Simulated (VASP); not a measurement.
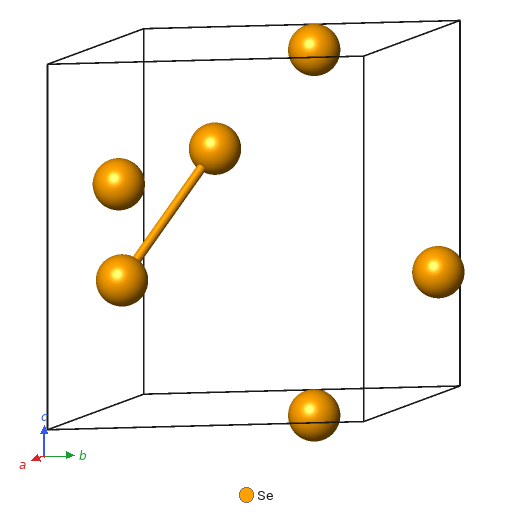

System: Se, space group P3_121 (No. 152). The picture shows the conventional cell.

Input file:
```
ALGO = Normal
EDIFF = 1E-7
ENCUT = 520
GGA = PS
ISIF = 2
ISMEAR = -1
LASPH = True
LCHARG = False
LREAL = False
LWAVE = False
NBANDS = 16
NELM = 100
PREC = Accurate
SIGMA = 0.05
```

Launched with:
```bash
cat potpaw_PBE.64/Se/POTCAR > POTCAR
mpirun -np 1 vasp_std > vasp.out
```

Computed with VASP 6.6.1: plane-wave DFT, no spin polarisation; energies at scaled volumes of the given cell, shape and fractions fixed, counted from the fit's minimum, third-order Birch-Murnaghan fit. Level: PBEsol.

```
       setting                                 value
        k mesh                                 7×7×6
   occupations                           Fermi–Dirac
smearing width                               0.05 eV
    potentials  VASP PAW PBE potentials, recommended
   wave cutoff                                520 eV
```

What does the calculation give for the energy and pressure against volume? The volume takes the values 25.63, 26.17, 26.72, 27.26, 27.81, 28.35, 28.90 Å³/atom.

A third-order Birch–Murnaghan fit gives V0 = 27.43 Å³/atom, B0 = 56.4 GPa and B′ = 4.5. The energy is 23.79 meV/atom at volume 25.63 Å³/atom and 12.46 meV/atom at 28.90 Å³/atom; the lowest computed point is at volume 27.26 Å³/atom (0.20 meV/atom), and no other minimum shows. The pressure falls from 4.47 GPa at volume 25.63 Å³/atom to −2.61 GPa at 28.90 Å³/atom, and changes sign near 27.44 Å³/atom.

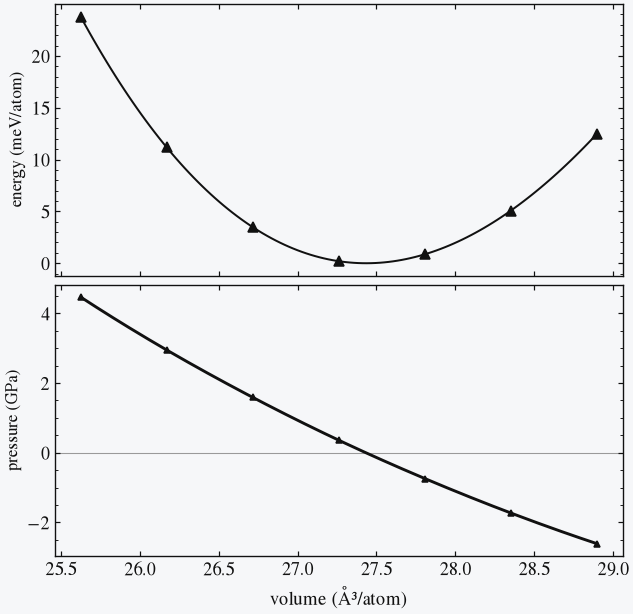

Keep in mind: the atomic fractions, and in a volume scan the shape, are frozen while scaling, which makes layered, chain and framework solids too stiff.

Wall times with 3 atoms in the input: PBEsol single point, 33 s; PBEsol equation of state (7 runs), 30 s to 4 min each. They ran on one MPI rank of Intel Xeon Platinum 8259CL (Skylake/Cascade Lake). The times give a sense of scale, and aren't a controlled comparison. The hosts were shared with other jobs.
